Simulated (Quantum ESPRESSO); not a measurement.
**Run report: MoSe$_{2}$, single-point calculation (part 1 of 2)**

- system: MoSe$_{2}$ (R3m, 3 atoms in the cell)
- method: Kohn-Sham DFT of a periodic cell, PBEsol, GBRV 1.5 PBEsol, no spin polarisation (Quantum ESPRESSO 7.5)

The structure derives from a Materials Project entry.

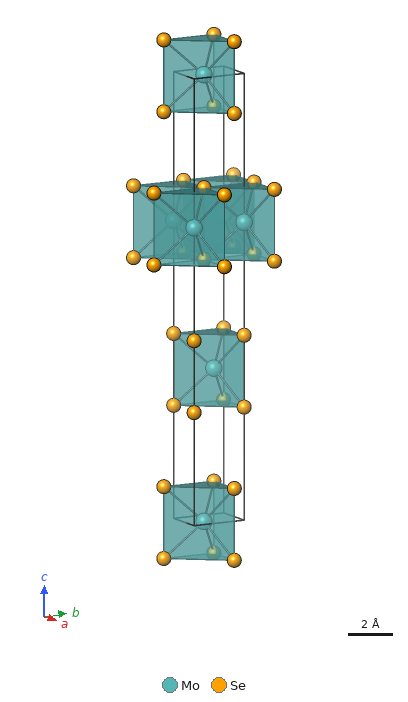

Figure 1. The structure as given in the input (polyhedral view of the cell 3 times as large as that of the calculation, set on its symmetry axes, seen slightly off an axis; polyhedra are completed across the faces of the cell). An atom can appear more than once, as a periodic image.

Key numbers

| quantity | value |
| --- | --- |
| outcome | converged |
| space group (tolerance 0.01 Å) | R3m (160) |
| electrons treated | 26 |
| free energy | −3076.3046 eV |
| Fermi energy | 9.684 eV |
| gap on the k-point mesh | 1.17 eV |
| pressure | −3.07 GPa |
| hardware | 2 threads of Intel Xeon (Granite Rapids), 16 GiB of memory available, shared host |
| wall time | 78 s (CPU time 2.6 min) |
| peak memory | 0.42 GiB |

Input file
```
&CONTROL
  calculation = 'scf'
  prefix = 'pwscf'
  outdir = './tmp'
  pseudo_dir = './pseudo'
  tstress = .true.
  disk_io = 'nowf'
/
&SYSTEM
  ibrav = 0
  nat = 3
  ntyp = 2
  ecutwfc = 45
  ecutrho = 360
  nbnd = 20
  occupations = 'smearing'
  smearing = 'fd'
  degauss = 0.00367493
/
&ELECTRONS
  conv_thr = 6d-10
  electron_maxstep = 120
  mixing_beta = 0.5
/
ATOMIC_SPECIES
Mo    95.9500 mo_pbesol_v1.uspp.F.UPF
Se    78.9710 se_pbesol_v1.uspp.F.UPF
CELL_PARAMETERS angstrom
   1.6600684646    0.9584409749    6.8597863850
  -1.6600684646    0.9584409749    6.8597863850
   0.0000000000   -1.9168819498    6.8597863850
ATOMIC_POSITIONS crystal
Mo     0.6667599600    0.6667599600    0.6667599600
Se     0.2530624500    0.2530624500    0.2530624500
Se     0.4138445900    0.4138445900    0.4138445900
K_POINTS automatic
9 9 9 0 0 0
```

Launched with:
```bash
OMP_NUM_THREADS=1 mpirun -n 2 pw.x -nk 2 -in pw.in > pw.out
```

Output
```
This program is part of the open-source Quantum ESPRESSO suite
     for quantum simulation of materials; please cite
         "P. Giannozzi et al., J. Phys.:Condens. Matter 21 395502 (2009);
         "P. Giannozzi et al., J. Phys.:Condens. Matter 29 465901 (2017);
         "P. Giannozzi et al., J. Chem. Phys. 152 154105 (2020);
          URL
     in publications or presentations arising from this work. More details at

     Message from routine setup:
     using ibrav=0 with symmetry is DISCOURAGED, use correct ibrav instead

     K-points division:     npool     =       2
     Subspace diagonalization in iterative solution of the eigenvalue problem:
     a serial algorithm will be used

     G-vector sticks info
     --------------------
     sticks:   dense  smooth     PW     G-vecs:    dense   smooth      PW
     Sum        2341    1179    391                50899    18103    3475

     Using Slab Decomposition

     bravais-lattice index     =            0
     lattice parameter (alat)  =      13.4597  a.u.
     unit-cell volume          =     441.9263 (a.u.)^3
     number of atoms/cell      =            3
     number of atomic types    =            2
     number of electrons       =        26.00
     number of Kohn-Sham states=           20
     kinetic-energy cutoff     =      45.0000  Ry
     charge density cutoff     =     360.0000  Ry
     scf convergence threshold =      6.0E-10
     mixing beta               =       0.5000
     number of iterations used =            8  plain     mixing
     Exchange-correlation= SLA  PW   PSX  PSC
                           (   1   4  10   8   0   0   0)

     celldm(1)=  13.459720  celldm(2)=   0.000000  celldm(3)=   0.000000
     celldm(4)=   0.000000  celldm(5)=   0.000000  celldm(6)=   0.000000

     crystal axes: (cart. coord. in units of alat)
               a(1) = (   0.233071   0.134564   0.963105 )
               a(2) = (  -0.233071   0.134564   0.963105 )
               a(3) = (   0.000000  -0.269128   0.963105 )

     reciprocal axes: (cart. coord. in units 2 pi/alat)
               b(1) = (  2.145266  1.238570  0.346103 )
               b(2) = ( -2.145266  1.238570  0.346103 )
               b(3) = (  0.000000 -2.477140  0.346103 )

     PseudoPot. # 1 for Mo read from file:
     mo_pbesol_v1.uspp.F.UPF
     Pseudo is Ultrasoft + core correction, Zval = 14.0
     Generated by new atomic code, or converted to UPF format
     Using radial grid of  889 points,  6 beta functions with:
                l(1) =   0
                l(2) =   0
                l(3) =   1
                l(4) =   1
                l(5) =   2
                l(6) =   2
     Q(r) pseudized with  6 coefficients,  rinner =    1.000   1.000   1.000
                                                       1.000   1.000

     PseudoPot. # 2 for Se read from file:
     se_pbesol_v1.uspp.F.UPF
     Pseudo is Ultrasoft + core correction, Zval =  6.0
     Generated by new atomic code, or converted to UPF format
     Using radial grid of  877 points,  6 beta functions with:
                l(1) =   0
                l(2) =   0
                l(3) =   1
                l(4) =   1
                l(5) =   2
                l(6) =   2
     Q(r) pseudized with  8 coefficients,  rinner =    1.300   1.300   1.300
                                                       1.300   1.300

     atomic species   valence    mass     pseudopotential
     Mo               14.00    95.95000     Mo( 1.00)
     Se                6.00    78.97100     Se( 1.00)

      6 Sym. Ops. (no inversion) found

   Cartesian axes

     site n.     atom                  positions (alat units)
         1        Mo     tau(   1) = (   0.0000000  -0.0000000   1.9264786  )
         2        Se     tau(   2) = (   0.0000000  -0.0000000   0.7311768  )
         3        Se     tau(   3) = (  -0.0000000   0.0000000   1.1957268  )

     number of k points=    85  Fermi-Dirac smearing, width (Ry)=  0.0037
                       cart. coord. in units 2pi/alat
        k(    1) = (   0.0000000   0.0000000   0.0000000), wk =   0.0027435
        k(    2) = (   0.0000000  -0.2752378   0.0384559), wk =   0.0164609
        k(    3) = (   0.0000000  -0.5504755   0.0769118), wk =   0.0164609
        k(    4) = (   0.0000000  -0.8257133   0.1153677), wk =   0.0164609
        k(    5) = (   0.0000000  -1.1009511   0.1538235), wk =   0.0164609
        k(    6) = (  -0.2383629  -0.1376189   0.0769118), wk =   0.0164609
        k(    7) = (  -0.2383629  -0.4128567   0.1153677), wk =   0.0329218
        k(    8) = (  -0.2383629  -0.6880944   0.1538235), wk =   0.0329218
        k(    9) = (  -0.2383629  -0.9633322   0.1922794), wk =   0.0329218
        k(   10) = (  -0.2383629   1.2385700  -0.1153677), wk =   0.0329218
        k(   11) = (  -0.2383629   0.9633322  -0.0769118), wk =   0.0329218
        k(   12) = (  -0.2383629   0.6880944  -0.0384559), wk =   0.0329218
        k(   13) = (  -0.2383629   0.4128567  -0.0000000), wk =   0.0164609
        k(   14) = (  -0.4767258  -0.2752378   0.1538235), wk =   0.0164609
        k(   15) = (  -0.4767258  -0.5504755   0.1922794), wk =   0.0329218
        k(   16) = (  -0.4767258  -0.8257133   0.2307353), wk =   0.0329218
        k(   17) = (  -0.4767258   1.3761888  -0.0769118), wk =   0.0329218
        k(   18) = (  -0.4767258   1.1009511  -0.0384559), wk =   0.0329218
        k(   19) = (  -0.4767258   0.8257133   0.0000000), wk =   0.0164609
        k(   20) = (  -0.7150887  -0.4128567   0.2307353), wk =   0.0164609
        k(   21) = (  -0.7150887  -0.6880944   0.2691912), wk =   0.0329218
        k(   22) = (  -0.7150887   1.5138077  -0.0384559), wk =   0.0329218
        k(   23) = (  -0.7150887   1.2385700  -0.0000000), wk =   0.0164609
        k(   24) = (  -0.9534516  -0.5504755   0.3076471), wk =   0.0164609
        k(   25) = (  -0.9534516   1.6514266   0.0000000), wk =   0.0164609
        k(   26) = (   0.0000000   0.0000000   0.1153677), wk =   0.0054870
        k(   27) = (   0.0000000  -0.2752378   0.1538235), wk =   0.0164609
        k(   28) = (   0.0000000  -0.5504755   0.1922794), wk =   0.0164609
        k(   29) = (   0.0000000  -0.8257133   0.2307353), wk =   0.0164609
        k(   30) = (  -0.0000000   1.3761888  -0.0769118), wk =   0.0164609
        k(   31) = (  -0.0000000   1.1009511  -0.0384559), wk =   0.0164609
        k(   32) = (  -0.0000000   0.8257133   0.0000000), wk =   0.0164609
        k(   33) = (  -0.0000000   0.5504755   0.0384559), wk =   0.0164609
        k(   34) = (  -0.2383629  -0.1376189   0.1922794), wk =   0.0164609
        k(   35) = (  -0.2383629  -0.4128567   0.2307353), wk =   0.0329218
        k(   36) = (  -0.2383629  -0.6880944   0.2691912), wk =   0.0329218
        k(   37) = (  -0.2383629   1.5138077  -0.0384559), wk =   0.0329218
        k(   38) = (  -0.2383629   1.2385700  -0.0000000), wk =   0.0329218
        k(   39) = (  -0.2383629   0.9633322   0.0384559), wk =   0.0329218
        k(   40) = (  -0.2383629   0.6880944   0.0769118), wk =   0.0329218
        k(   41) = (  -0.4767258  -0.2752378   0.2691912), wk =   0.0164609
        k(   42) = (  -0.4767258  -0.5504755   0.3076471), wk =   0.0329218
        k(   43) = (  -0.4767258   1.6514266   0.0000000), wk =   0.0329218
        k(   44) = (  -0.4767258   1.3761888   0.0384559), wk =   0.0329218
        k(   45) = (  -0.4767258   1.1009511   0.0769118), wk =   0.0329218
        k(   46) = (  -0.4767258   0.8257133   0.1153677), wk =   0.0329218
        k(   47) = (  -0.7150887  -0.4128567   0.3461030), wk =   0.0164609
        k(   48) = (  -0.7150887   1.7890455   0.0384559), wk =   0.0329218
        k(   49) = (  -0.7150887   1.5138077   0.0769118), wk =   0.0329218
        k(   50) = (  -0.7150887   1.2385700   0.1153677), wk =   0.0329218
        k(   51) = (  -0.7150887   0.9633322   0.1538235), wk =   0.0329218
        k(   52) = (   1.1918145   0.6880944  -0.2691912), wk =   0.0164609
        k(   53) = (   1.1918145   0.4128567  -0.2307353), wk =   0.0329218
        k(   54) = (   1.1918145   0.1376189  -0.1922794), wk =   0.0329218
        k(   55) = (   0.9534516   0.5504755  -0.1922794), wk =   0.0164609
        k(   56) = (   0.9534516   0.2752378  -0.1538235), wk =   0.0329218
        k(   57) = (   0.7150887   0.4128567  -0.1153677), wk =   0.0164609
        k(   58) = (   0.0000000   0.0000000   0.2307353), wk =   0.0054870
        k(   59) = (   0.0000000  -0.2752378   0.2691912), wk =   0.0164609
        k(   60) = (   0.0000000  -0.5504755   0.3076471), wk =   0.0164609
        k(   61) = (  -0.0000000   1.6514266   0.0000000), wk =   0.0164609
        k(   62) = (  -0.0000000   1.3761888   0.0384559), wk =   0.0164609
        k(   63) = (  -0.0000000   1.1009511   0.0769118), wk =   0.0164609
        k(   64) = (  -0.2383629  -0.1376189   0.3076471), wk =   0.0164609
        k(   65) = (  -0.2383629  -0.4128567   0.3461030), wk =   0.0329218
        k(   66) = (  -0.2383629   1.7890455   0.0384559), wk =   0.0329218
        k(   67) = (  -0.2383629   1.5138077   0.0769118), wk =   0.0329218
        k(   68) = (  -0.2383629   1.2385700   0.1153677), wk =   0.0329218
        k(   69) = (  -0.4767258  -0.2752378   0.3845588), wk =   0.0164609
        k(   70) = (  -0.4767258   1.9266644   0.0769118), wk =   0.0329218
        k(   71) = (  -0.4767258   1.6514266   0.1153677), wk =   0.0329218
        k(   72) = (  -0.4767258   1.3761888   0.1538235), wk =   0.0329218
        k(   73) = (   1.4301774   0.8257133  -0.2307353), wk =   0.0164609
        k(   74) = (   1.4301774   0.5504755  -0.1922794), wk =   0.0329218
        k(   75) = (   1.1918145   0.6880944  -0.1538235), wk =   0.0164609
        k(   76) = (   0.0000000  -0.0000000   0.3461030), wk =   0.0054870
        k(   77) = (   0.0000000  -0.2752378   0.3845588), wk =   0.0164609
        k(   78) = (   0.0000000   1.9266644   0.0769118), wk =   0.0164609
        k(   79) = (   0.0000000   1.6514266   0.1153677), wk =   0.0164609
        k(   80) = (  -0.2383629  -0.1376189   0.4230147), wk =   0.0164609
        k(   81) = (  -0.2383629   2.0642833   0.1153677), wk =   0.0329218
        k(   82) = (  -0.2383629   1.7890455   0.1538235), wk =   0.0329218
        k(   83) = (   1.6685403   0.9633322  -0.1922794), wk =   0.0164609
        k(   84) = (   0.0000000   0.0000000   0.4614706), wk =   0.0054870
        k(   85) = (  -0.0000000   2.2019021   0.1538235), wk =   0.0164609

     Dense  grid:    50899 G-vectors     FFT dimensions: (  81,  81,  81)

     Smooth grid:    18103 G-vectors     FFT dimensions: (  60,  60,  60)

     Initial potential from superposition of free atoms

     starting charge      25.9989, renormalised to      26.0000
     Starting wfcs are   21 randomized atomic wfcs

     Self-consistent Calculation

     iteration #  1     ecut=    45.00 Ry     beta= 0.50
     Davidson diagonalization with overlap
     ethr =  1.00E-02,  avg # of iterations =  4.9

     Threshold (ethr) on eigenvalues was too large:
     Diagonalizing with lowered threshold

     Davidson diagonalization with overlap
     ethr =  7.18E-04,  avg # of iterations =  1.1

     total energy              =    -226.01863838 Ry
     estimated scf accuracy    <       0.19191493 Ry

     iteration #  2     ecut=    45.00 Ry     beta= 0.50
     Davidson diagonalization with overlap
     ethr =  7.38E-04,  avg # of iterations =  2.7

     total energy              =    -225.99946926 Ry
     estimated scf accuracy    <       0.80919723 Ry

     iteration #  3     ecut=    45.00 Ry     beta= 0.50
     Davidson diagonalization with overlap
     ethr =  7.38E-04,  avg # of iterations =  2.0

     total energy              =    -226.10321026 Ry
     estimated scf accuracy    <       0.00669799 Ry

     iteration #  4     ecut=    45.00 Ry     beta= 0.50
     Davidson diagonalization with overlap
     ethr =  2.58E-05,  avg # of iterations =  3.8

     total energy              =    -226.10407657 Ry
     estimated scf accuracy    <       0.00044342 Ry

     iteration #  5     ecut=    45.00 Ry     beta= 0.50
     Davidson diagonalization with overlap
     ethr =  1.71E-06,  avg # of iterations =  5.5

     total energy              =    -226.10419607 Ry
     estimated scf accuracy    <       0.00001660 Ry

     iteration #  6     ecut=    45.00 Ry     beta= 0.50
     Davidson diagonalization with overlap
     ethr =  6.38E-08,  avg # of iterations =  5.7

     total energy              =    -226.10421295 Ry
     estimated scf accuracy    <       0.00001049 Ry

     iteration #  7     ecut=    45.00 Ry     beta= 0.50
     Davidson diagonalization with overlap
     ethr =  4.04E-08,  avg # of iterations =  2.0

     total energy              =    -226.10421510 Ry
     estimated scf accuracy    <       0.00000052 Ry

     iteration #  8     ecut=    45.00 Ry     beta= 0.50
     Davidson diagonalization with overlap
     ethr =  2.01E-09,  avg # of iterations =  5.2

     total energy              =    -226.10421552 Ry
     estimated scf accuracy    <       0.00000004 Ry

     iteration #  9     ecut=    45.00 Ry     beta= 0.50
     Davidson diagonalization with overlap
     ethr =  1.56E-10,  avg # of iterations =  4.6

     total energy              =    -226.10421555 Ry
     estimated scf accuracy    <          4.2E-09 Ry

     iteration # 10     ecut=    45.00 Ry     beta= 0.50
     Davidson diagonalization with overlap
     ethr =  1.62E-11,  avg # of iterations =  4.4

     End of self-consistent calculation

          k = 0.0000 0.0000 0.0000 (  2277 PWs)   bands (ev):

   -51.8381 -26.0074 -25.8427 -25.8427  -5.3616  -4.1568   3.1419   6.7183
     6.7183   7.7054   7.7054   8.0918   8.3521  11.7285  11.7285  12.0657
    12.0657  14.1746  16.7312  17.1584

          k = 0.0000-0.2752 0.0385 (  2260 PWs)   bands (ev):

   -51.8356 -26.0013 -25.8717 -25.8493  -5.1956  -4.0760   3.3501   6.3025
     6.8852   6.9801   7.4417   8.3031   8.4939  11.3083  11.4297  11.8228
    11.9720  15.0220  17.0075  18.0681

          k = 0.0000-0.5505 0.0769 (  2260 PWs)   bands (ev):

   -51.8291 -25.9860 -25.9446 -25.8661  -4.7394  -3.8553   3.8433   5.4100
     5.9825   6.8975   7.3279   8.0504   8.2076  10.5661  11.3371  11.6383
    12.4084  15.7901  17.6090  17.9255

          k = 0.0000-0.8257 0.1154 (  2238 PWs)   bands (ev):

   -51.8218 -26.0263 -25.9686 -25.8850  -4.1336  -3.5691   3.8758   4.8407
     5.0566   6.4053   7.5397   7.8610   7.8814  10.6642  10.9482  12.2629
    12.7128  15.8137  15.9687  16.8190

          k = 0.0000-1.1010 0.1538 (  2249 PWs)   bands (ev):

   -51.8170 -26.0790 -25.9572 -25.8974  -3.6585  -3.3564   3.3058   4.3070
     4.9766   6.1289   7.2820   8.0677   8.2113  10.8017  11.0525  12.6045
    12.8353  14.3719  15.8382  16.2827

          k =-0.2384-0.1376 0.0769 (  2267 PWs)   bands (ev):

   -51.8356 -26.0014 -25.8717 -25.8493  -5.1913  -4.0829   3.3709   6.3053
     6.8822   6.9541   7.4472   8.1996   8.5805  11.3043  11.4523  11.7897
    11.9967  15.0554  17.0174  18.0920

          k =-0.2384-0.4129 0.1154 (  2260 PWs)   bands (ev):

   -51.8311 -25.9907 -25.9201 -25.8636  -4.8759  -3.9367   3.7504   5.6880
     6.3590   6.7843   7.1380   8.1853   8.4868  10.7042  11.2708  11.4043
    12.4267  15.9521  17.5940  18.3717

          k =-0.2384-0.6881 0.1538 (  2250 PWs)   bands (ev):

   -51.8242 -25.9914 -25.9743 -25.8874  -4.3373  -3.6797   4.1140   5.0240
     5.4481   6.2141   7.2771   7.9275   8.1446  10.4408  11.0734  11.5980
    12.8258  16.3820  16.9948  17.8586

          k =-0.2384-0.9633 0.1923 (  2251 PWs)   bands (ev):

   -51.8182 -26.0531 -25.9598 -25.9086  -3.7797  -3.4148   3.6888   4.4961
     5.0608   6.0291   7.2110   7.4415   8.3368  10.6926  11.0630  12.0397
    12.9241  15.1311  16.4713  17.2920

          k =-0.2384 1.2386-0.1154 (  2249 PWs)   bands (ev):

   -51.8158 -26.0772 -25.9541 -25.9170  -3.5301  -3.2939   3.3797   4.1599
     5.0285   6.0102   7.2039   7.3077   8.5240  10.7765  11.2327  12.2787
    12.8405  14.3040  16.6077  17.0913

          k =-0.2384 0.9633-0.0769 (  2257 PWs)   bands (ev):

   -51.8182 -26.0531 -25.9599 -25.9086  -3.7921  -3.4004   3.6729   4.5126
     5.0406   6.0613   7.1921   7.4560   8.3409  10.5930  11.0637  12.1236
    12.9272  15.2758  16.4317  17.2829

          k =-0.2384 0.6881-0.0385 (  2255 PWs)   bands (ev):

   -51.8242 -25.9914 -25.9743 -25.8874  -4.3532  -3.6585   4.0512   5.0479
     5.4425   6.2512   7.2761   7.9940   8.1367  10.3452  11.0734  11.6465
    12.8472  16.2762  17.0650  17.9198

          k =-0.2384 0.4129-0.0000 (  2253 PWs)   bands (ev):

   -51.8311 -25.9907 -25.9200 -25.8635  -4.8877  -3.9189   3.6932   5.6912
     6.4057   6.7900   7.1399   8.2767   8.4500  10.6572  11.2838  11.3970
    12.4266  15.8575  17.5903  18.3308

          k =-0.4767-0.2752 0.1538 (  2253 PWs)   bands (ev):

   -51.8291 -25.9861 -25.9445 -25.8661  -4.7237  -3.8783   3.9144   5.4323
     5.9294   6.9153   7.3123   7.8352   8.3058  10.6505  11.2650  11.5979
    12.4917  15.9629  17.6005  17.9816

          k =-0.4767-0.5505 0.1923 (  2253 PWs)   bands (ev):

   -51.8242 -25.9914 -25.9743 -25.8874  -4.3262  -3.6947   4.1478   5.0732
     5.4158   6.2091   7.2584   7.8116   8.1692  10.4869  11.0380  11.6178
    12.8371  16.4978  17.2820  17.8102

          k =-0.4767-0.8257 0.2307 (  2256 PWs)   bands (ev):

   -51.8186 -26.0311 -25.9609 -25.9249  -3.8210  -3.4486   4.0248   4.6324
     5.2371   5.8455   6.5116   7.5386   8.3371  10.6103  11.1123  11.6367
    13.0131  16.1650  16.8517  18.0115

          k =-0.4767 1.3762-0.0769 (  2260 PWs)   bands (ev):

   -51.8150 -26.0503 -25.9560 -25.9522  -3.4513  -3.2588   3.8786   4.0726
     5.1688   5.8860   6.1193   7.1096   8.6367  10.6348  11.4434  11.7543
    13.1097  14.8670  17.2180  17.5170

          k =-0.4767 1.1010-0.0385 (  2256 PWs)   bands (ev):
```
